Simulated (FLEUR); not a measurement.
# Energy of Sn along an even scaling of the cell

System: Sn (Im-3m, 1 atom in the cell).
Method: Kohn-Sham DFT of a periodic cell, LDA, all-electron, no spin polarisation (FLEUR MaX-R8.1 (later development tree)).

The 5 runs differ only in the geometry, by an even scaling of the cell at fixed fractional positions. The structure derives from a Materials Project entry.

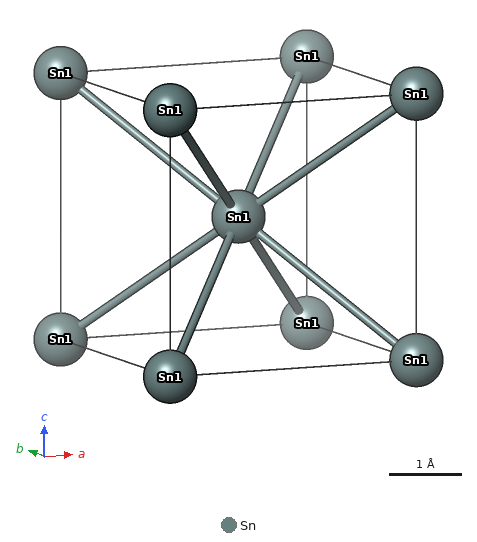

Figure 1. The structure of run 3 (ball-and-stick view of the cell 2 times as large as that of the calculation, set on its symmetry axes, seen slightly off an axis; atoms are numbered from 1 in the order of the input). An atom can appear more than once, as a periodic image.

### Input of run 3
```
<?xml version="1.0" encoding="UTF-8" standalone="no"?>
<fleurInput fleurInputVersion="0.39">
   <comment>
      Sn                                                                                                  
   </comment>
   <calculationSetup>
      <cutoffs Kmax="4.1" Gmax="12.7" GmaxXC="12.7" numbands="0"/>
      <scfLoop itmax="60" minDistance="0.00001" maxIterBroyd="15" imix="Anderson" alpha="0.05" precondParam="0.0" spinf="2.0" sdNocoIR="T"/>
      <coreElectrons ctail="T" frcor="F" kcrel="0" coretail_lmax="0"/>
      <xcFunctional name="vwn" relativisticCorrections="F"/>
      <magnetism jspins="1"/>
      <soc l_soc="F" theta="0.0" phi="0.0" spav="F"/>
      <expertModes spex="0" secvar="F"/>
      <geometryOptimization l_f="F" forcealpha="1.0" forcemix="BFGS" epsdisp="0.00001" epsforce="0.00001"/>
      <ldaU l_linMix="F" mixParam="0.05" spinf="1.0"/>
   </calculationSetup>
   <cell>
      <bzIntegration valenceElectrons="22.0" mode="hist" fermiSmearingEnergy="0.00183747">
         <kPointListSelection listName="default-1"/>
         <!-- k-points included here -->
         <xi:include xmlns:xi="http://www.w3.org/2001/XInclude" href="kpts.xml"> </xi:include>
      </bzIntegration>
      <!-- symmetry operations included here -->
      <xi:include xmlns:xi="http://www.w3.org/2001/XInclude" href="sym.xml"> </xi:include>
      <bulkLattice scale="1.0">
         <bravaisMatrix>
            <row-1>   -3.5803730397631557     3.5803730397631557     3.5803730397631557</row-1>
            <row-2>    3.5803730397631557    -3.5803730397631557     3.5803730397631557</row-2>
            <row-3>    3.5803730397631557     3.5803730397631557    -3.5803730397631557</row-3>
         </bravaisMatrix>
      </bulkLattice>
   </cell>
   <atomSpecies>
      <species name="Tin (Sn)" element="Sn" atomicNumber="50">
         <mtSphere radius="2.66" gridPoints="879" logIncrement="0.015"/>
         <atomicCutoffs lmax="10" lnonsphr="10"/>
         <electronConfig flipSpins="F">
            <coreConfig>(1s1/2) (2s1/2) (2p1/2) (2p3/2) (3s1/2) (3p1/2) (3p3/2) (3d3/2) (3d5/2)</coreConfig>
            <valenceConfig>(4s1/2) (4p1/2) (4p3/2) (5s1/2) (4d3/2) (4d5/2) (5p1/2) (5p3/2)</valenceConfig>
            <stateOccupation state="(5p1/2)" spinUp="0.333333" spinDown="0.333333"/>
            <stateOccupation state="(5p3/2)" spinUp="0.666667" spinDown="0.666667"/>
         </electronConfig>
         <energyParameters s="5" p="5" d="4" f="4"/>
         <lo type="SCLO" l="0" n="4" eDeriv="0"/>
         <lo type="SCLO" l="1" n="4" eDeriv="0"/>
         <lo type="SCLO" l="1" n="4" eDeriv="1"/>
         <lo type="SCLO" l="2" n="4" eDeriv="2"/>
         <lo type="SCLO" l="3" n="4" eDeriv="2"/>
      </species>
   </atomSpecies>
   <atomGroups>
      <atomGroup species="Tin (Sn)">
         <relPos label="                   1">.0000000000 .0000000000 .0000000000</relPos>
         <force calculate="T" relaxXYZ="TTT"/>
      </atomGroup>
   </atomGroups>
   <output dos="F" band="F" slice="F">
      <checks vchk="F" cdinf="F"/>
      <bandDOS minEnergy="-.5*Htr" maxEnergy="0.5*Htr" sigma="0.015" storeEVData="T"/>
      <vacuumDOS vacdos="F" integ="F" star="F" nstars="0" locx1="0.0" locy1="0.0" locx2="0.0" locy2="0.0" nstm="0" tworkf="0.0"/>
      <unfoldingBand unfoldBand="F" supercellX="1" supercellY="1" supercellZ="1"/>
      <plotting iplot="0" polar="F">
         <plot TwoD="T" vec1="  1.0  0.0  0.0" vec2="  0.0  1.0  0.0" vec3="  0.0  0.0  1.0" zero="  0.0  0.0  0.0" file="plot"/>
      </plotting>
      <chargeDensitySlicing numkpt="0" minEigenval="0.0" maxEigenval="0.0" nnne="0" pallst="F"/>
      <specialOutput eonly="F"/>
      <moessbauerParams electricFieldGradient="T" isomerShift="T" coreHyperfine="T" valenceHyperfine="T"/>
      <magneticCircularDichroism mcd="F" energyLo="-10.0" energyUp="0.0"/>
   </output>
  <!-- We include the file relax.xml here to enable relaxations (see documentation) -->
  <xi:include xmlns:xi="http://www.w3.org/2001/XInclude" href="relax.xml"> <xi:fallback/> </xi:include>
</fleurInput>
```

Run 2 has the same physical settings and fractional positions; its lattice vectors (Å) are:
```
  -1.869045    1.869045    1.869045
   1.869045   -1.869045    1.869045
   1.869045    1.869045   -1.869045
```

### Results, with one run withheld

```tsv
run	volume per atom (Å³)	free energy per atom, from the lowest run given (meV)
1	25.573	0.00
2	26.117	?
3	27.205	21.10
4	28.293	49.17
5	28.837	66.47
```

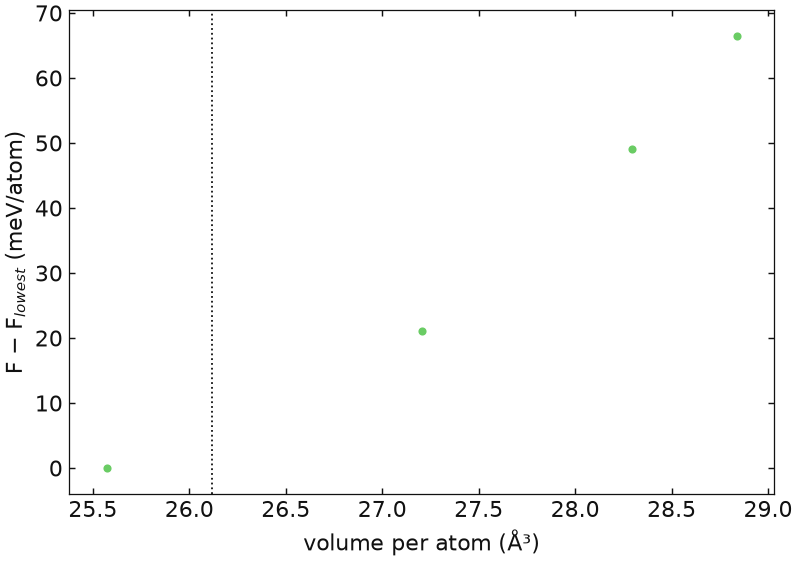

Figure 2. Free energy per atom of the runs given; the dotted line marks run 2.

What should run 2 give?

A quadratic polynomial in V^(−2/3) (the Birch–Murnaghan form), fitted to the 4 runs given, misses them by at most 0.04 meV per atom. With x = V^(−2/3) − 0.10995 Å⁻², it reads F = 26.081 − 8658.9 x + 7.0325e+05 x² (meV per atom). At run 2 it gives 3.84 meV per atom, and the run itself gives 3.76. The fit has no minimum inside this range.

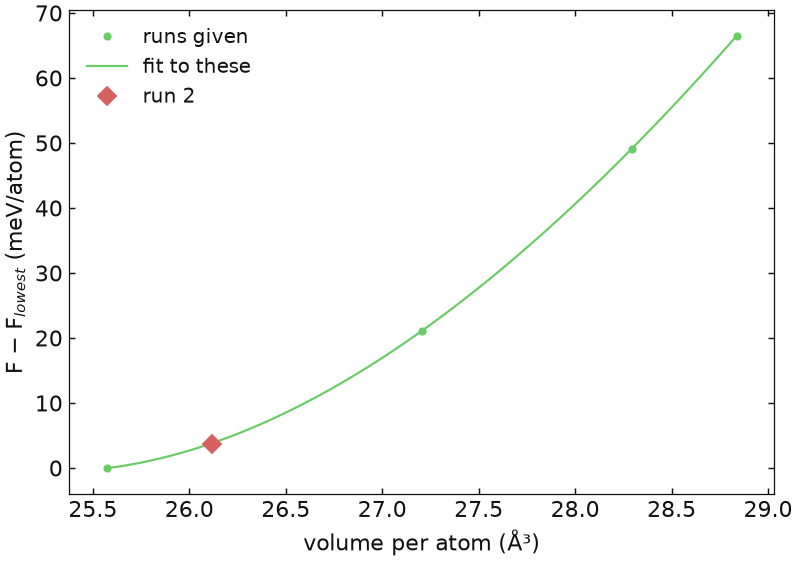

Figure 3. The fit and the withheld run.

### Output (run 2)
```
Welcome to FLEUR        (www.flapw.de)
      MaX-Release 8.1          (www.max-centre.eu)

 ========== k-point set info ==========
 Selected k-point list: default-1
 k-point list type: mesh
 10 x 10 x 10
 Number of k points: 47

 ------------Calculation Setup---------------------------
 Number of MPI-tasks      :            1
 Number of PE/node        :            1
 Number of OMP-threads    :            1
 Most efficient MPI parallelization for:
           1          47
 Additional eigenvalue parallelization possible
 Number of basis functions:          271
 Approximate size of matrices (H+S) per k-point:         0.001 GB
 --------------------------------------------------------

 Iteration:     1   Distance:       4.45483440 me/bohr^3

 Iteration:     2   Distance:       4.15268796 me/bohr^3

 Iteration:     3   Distance:       1.51341996 me/bohr^3

 Iteration:     4   Distance:       0.11947764 me/bohr^3

 Iteration:     5   Distance:       0.10738003 me/bohr^3

 Iteration:     6   Distance:       0.01329095 me/bohr^3

 Iteration:     7   Distance:       0.00163462 me/bohr^3

 Iteration:     8   Distance:       0.00117391 me/bohr^3

 Iteration:     9   Distance:       0.00003423 me/bohr^3

 Iteration:    10   Distance:       0.00004971 me/bohr^3

 Iteration:    11   Distance:       0.00000337 me/bohr^3

 ********************************************************************
 Run finished successfully
 Stop message:
   all done
 ********************************************************************
```

Wall-clock times: LDA equation of state (4 runs), 13 to 15 s each; LDA band structure, 16 s. They ran on one thread of Arm Neoverse V1. Launch command of the longest: `inpgen -f crystal.txt -profile fastHighL; fleur_MPI; fleur_MPI (bands)`. This isn't a like-for-like benchmark. The hosts were shared with other jobs.
